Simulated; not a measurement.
System: GaN, space group P6_3mc (No. 186).

Input file:
```
crystal:
  lattice:
    - [3.18, 0.0, 0.0]
    - [-1.59, 2.753960784, 0.0]
    - [0.0, 0.0, 5.166]
  atoms:
    - { symbol: Ga, position: [0.6666666667, 0.3333333333, 0.5] }
    - { symbol: Ga, position: [0.3333333333, 0.6666666667, 0.0] }
    - { symbol: "N", position: [0.6666666667, 0.3333333333, 0.875] }
    - { symbol: "N", position: [0.3333333333, 0.6666666667, 0.375] }
hamiltonian:
  xc: lda
  pseudopotentials: { kind: paw }
kpoints:
  mp_grid: { grid: [8, 8, 5] }
scf:
  occupations: { method: fixed }
output:
  forces: true
  stress: true
elastic:
  mode: relaxed_ion
  stencil: two_point
```

Command:
```bash
dft run input.yaml --threads 2 --pin off --max-ram 5120MiB --backend cpu --events-out ev --progress --plain --runs-dir out
```

Method: plane-wave DFT, no spin polarisation; elastic constants in Voigt order on the axes of the given cell. Level: LDA.

k mesh 8×8×5; occupations fixed; potentials built-in PAW; wave cutoff 420 eV; density cutoff 1680 eV; program settings xc grid level 1.

What does the calculation give for the sound velocities against the direction of travel in the xz plane, from the elastic constants and the density?

Along x the longitudinal wave runs at 7.49 km/s and the transverse ones at 4.30 and 3.96 km/s; along y the longitudinal wave runs at 7.49 km/s and the transverse ones at 4.30 and 3.96 km/s; along z the longitudinal wave runs at 7.89 km/s and the transverse ones at 3.96 and 3.96 km/s; along x + y they run at 7.49, 4.30 and 3.96 km/s (density 6.15 g/cm³). Over all directions E runs from 256 to 353 GPa, a ratio of 1.38. E is 296 GPa along x, 296 GPa along y and 353 GPa along z, and 257 GPa along the body diagonal x + y + z. The Hill averages are K = 182 GPa and G = 112 GPa; K/G = 1.62.

Stiffness matrix C (GPa), Voigt order:
```tsv
	xx	yy	zz	yz	xz	xy
xx	344.4	117.4	83.7	0.0	0.0	0.0
yy	117.4	344.4	83.7	0.0	0.0	0.0
zz	83.7	83.7	382.9	0.0	0.0	0.0
yz	0.0	0.0	0.0	96.4	0.0	0.0
xz	0.0	0.0	0.0	0.0	96.4	0.0
xy	0.0	0.0	0.0	0.0	0.0	113.5
```

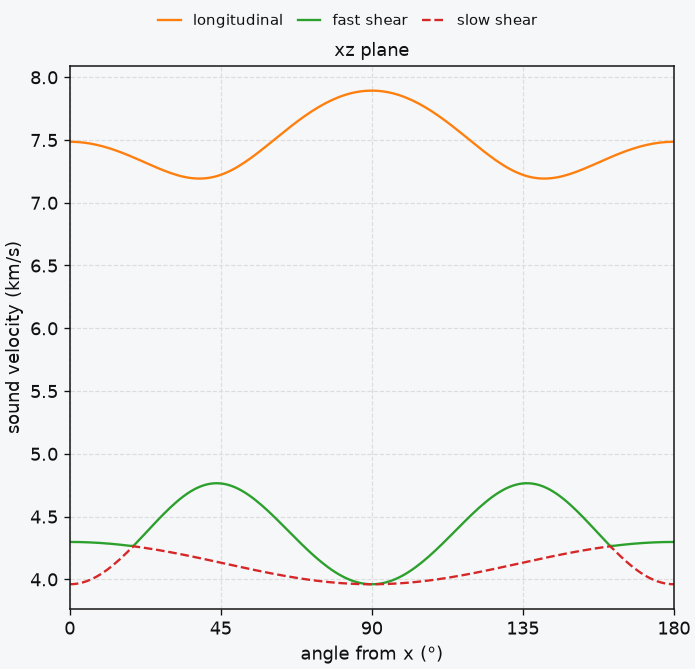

Caveats: cell stressed by over 3 GPa.

Run time: the LDA elastic-constant run behind this (4 atoms in its input) took 3.2 min (wall time) on 2 threads of Intel Xeon at 2.5 GHz (Skylake/Cascade Lake), with a peak memory of 0.43 GiB. The host was shared with other jobs. The program was a development build.
